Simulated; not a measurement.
Here is a crystal structure:

```xyz
27
Lattice="7.9511 0.0000 0.0000 -3.9756 6.8859 0.0000 0.0000 0.0000 7.8496" Properties=species:S:1:pos:R:3 pbc="T T T"
Si    1.7148    0.0000    3.9248
Si   -0.8574    1.4851    3.9248
Si    3.1182    5.4008    3.9248
O     6.4364    0.0000    3.9248
O     4.7330    5.5740    3.9248
O     0.7574    1.3118    3.9248
O     2.6496    4.5919    2.6165
O    -1.3259    6.8846    2.6165
O    -1.3237    2.2953    2.6165
Si    5.6904    2.2953    6.5414
Si    3.1182    3.7804    6.5414
Si    3.1182    0.8102    6.5414
O     2.4608    2.2953    6.5414
O     4.7330    0.9835    6.5414
O     4.7330    3.6071    6.5414
O     2.6496    0.0013    5.2331
O     6.6252    2.2940    5.2331
O     2.6519    4.5906    5.2331
Si    1.7148    4.5906    1.3083
Si   -0.8574    6.0757    1.3083
Si   -0.8574    3.1055    1.3083
O    -1.5148    4.5906    1.3083
O     0.7574    3.2788    1.3083
O     0.7574    5.9024    1.3083
O     6.6252    2.2966    0.0000
O     2.6496    4.5893    0.0000
O     2.6519    0.0000    0.0000
```

Interpret the file: composition, symmetry and coordination.

Answer. The compound is SiO₂. The symmetry is that of R32 (No. 155), on a rhombohedral (trigonal R) lattice. The cell comprises 9 formula units: 9 Si, 18 O. Around each Si lie four O in a tetrahedral arrangement at 1.61 to 1.62 Å. O bonds to two Si in a bent arrangement at 1.61 to 1.62 Å. The bonds build a three-dimensional framework.

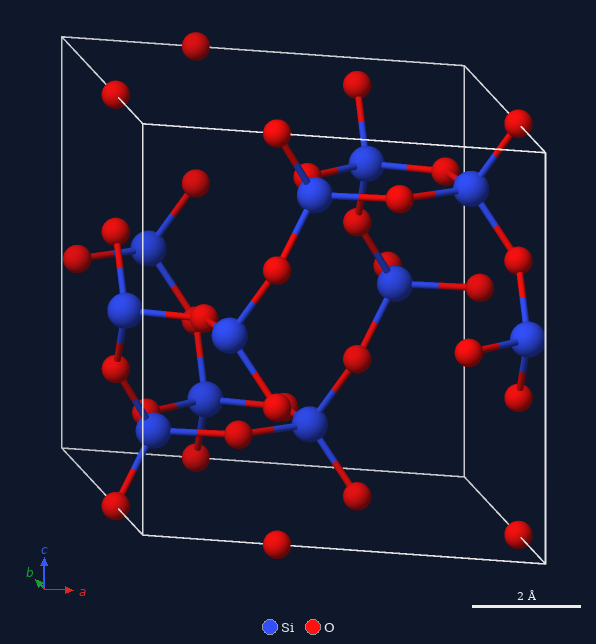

A ball-and-stick rendering, viewed slightly off an axis. The conventional unit cell is outlined; an atom on or near a face, edge or corner is repeated at each equivalent position. Colours: silicon blue, oxygen red.

Origin of the cell: a structure listed in the Materials Project. Earlier steps of the study may have refined or changed the cell and positions. The program was used for an electronic-structure calculation on it.

At this level of theory the cell isn't at rest (compressed, at 4 GPa), so its distances can differ from those at equilibrium, the more so the softer the solid.

A run of the PBE single point behind this (9 atoms in its input) took 5.7 s (wall time) on 2 threads of Intel Xeon Platinum 8488C (Sapphire Rapids), with a peak memory of 0.44 GiB. The command was `dft run input.yaml --threads 2 --pin off --max-ram 5120MiB --backend cpu --events-out ev --progress --plain --runs-dir out`. The host was shared with other jobs. The program was a development build.
